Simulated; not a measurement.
System: SrC$_{2}$, space group I4/mmm (No. 139), 3 atoms in the primitive cell.

Space group I4/mmm (No. 139). a = 4.114 Å, b = 4.114 Å, c = 6.766 Å, α = 90.00°, β = 90.00°, γ = 90.00°
| atom | site | symmetry | x | y | z |
| --- | --- | --- | --- | --- | --- |
| Sr | 2a | 4/mmm | 0.0000 | 0.0000 | 0.0000 |
| C | 4e | 4mm | 0.5000 | 0.5000 | 0.0880 |

Method: PBEsol, all-electron LAPW, relativistic spinors, spin-orbit coupling, no magnetisation, 7×7×7 k mesh, Fermi-Dirac smearing of 0.05 eV.

What does the calculation give for the electronic structure? The path is Γ–X–Y–Σ–Γ–Z–Σ1–N.

A semiconductor. The gap along this path is 1.81 eV and indirect, from the valence-band top between Γ and Z to the conduction-band bottom at X; the smallest direct gap is 2.56 eV, at X. At Z the top valence band lies only 0.02 eV lower. The top valence band spans 1.2 eV and the lowest conduction band 3.5 eV. The direct gaps are 4.83 eV at Γ, 3.71 eV at Y and 2.56 eV at X.

Forces of over 1 eV/Å show positions far from the minimum, so gaps and moduli don't describe the material at rest. LDA, GGA and most meta-GGA functionals understate gaps. The cell is at 5 GPa in this functional. In reduced coordinates of the cell that was run, X is (0, 0, 0.5), Y is (−0.185, 0.185, 0.5), Σ is (−0.342, 0.342, 0.342), Z is (0.5, 0.5, −0.5), Σ1 is (0.342, 0.658, −0.342) and N is (0, 0.5, 0).

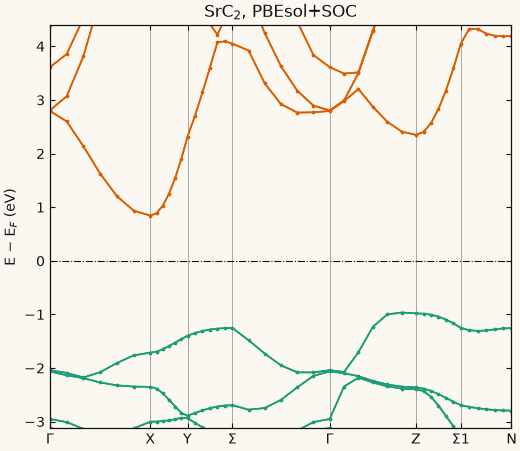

Band structure. Energies are counted from the Fermi level. The path runs straight from each named point to the next. The path has few k points, so lines between them are rough.

The PBEsol band structure with spin-orbit coupling behind this (3 atoms in its input) needed 4.2 min on 2 threads of Arm Neoverse V1, with a peak memory of 1.6 GiB. Launch command: `dft run input.yaml --threads 2 --pin off --max-ram 8192MiB --backend cpu --events-out ev --progress --plain --runs-dir out`. The host was shared with other jobs. The program was a development build.
